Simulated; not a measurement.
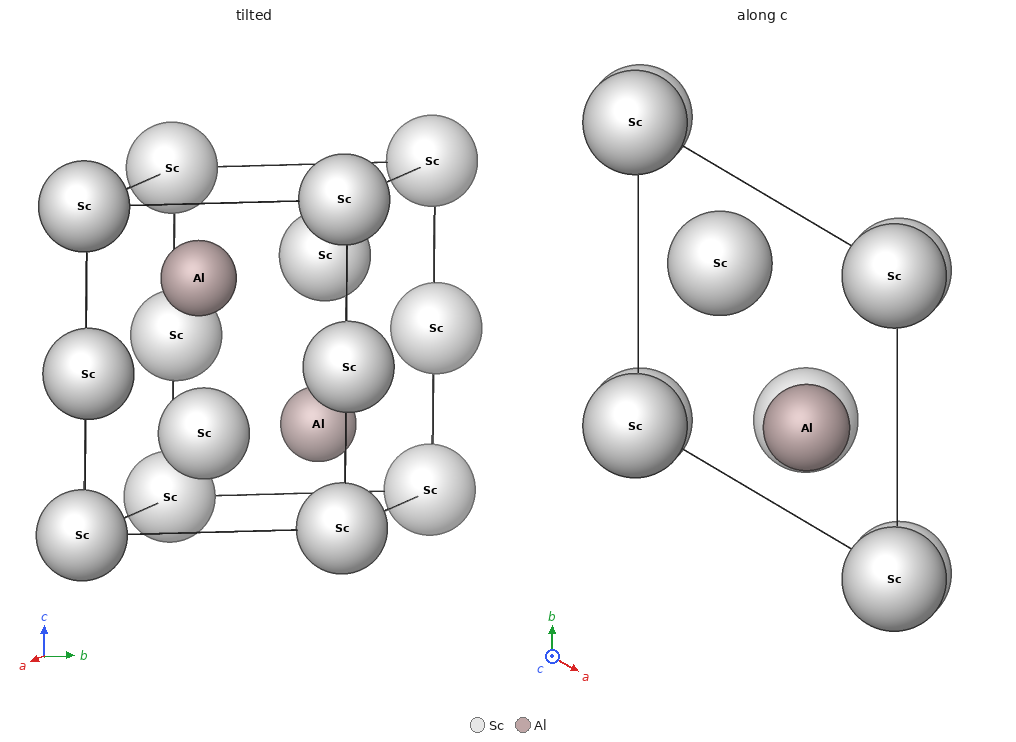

Crystal structure, spheres-only style, seen slightly off an axis and along the c axis. The parallelepiped is the unit cell.

Size of the cell: a = 4.898 Å, b = 4.931 Å, c = 6.175 Å, α = 89.64°, β = 91.18°, γ = 120.63°.

What ratio of elements does the structure have?

Answer. Sc2Al. The cell holds 4 Sc, 2 Al, counting shared atoms by their share.

What is the undistorted parent?

Answer. It is a distorted form of a primitive hexagonal structure, space group P6_3/mmc (No. 194) within 0.45 Å: Ni₂In type.

The structure comes from a structure listed in the Materials Project. The cell was then strained or its atoms displaced on purpose. It went into a calculation with the program.

At this level of theory the cell isn't at rest (force components up to 1.1 eV/Å), so its distances can differ from those at equilibrium, the more so the softer the solid.

Run time: the PBE single point behind this (6 atoms in its input) took 42 s of wall time on one thread of Arm Neoverse V2, with a peak memory of 0.64 GiB. The host was shared, and the program was a development build.
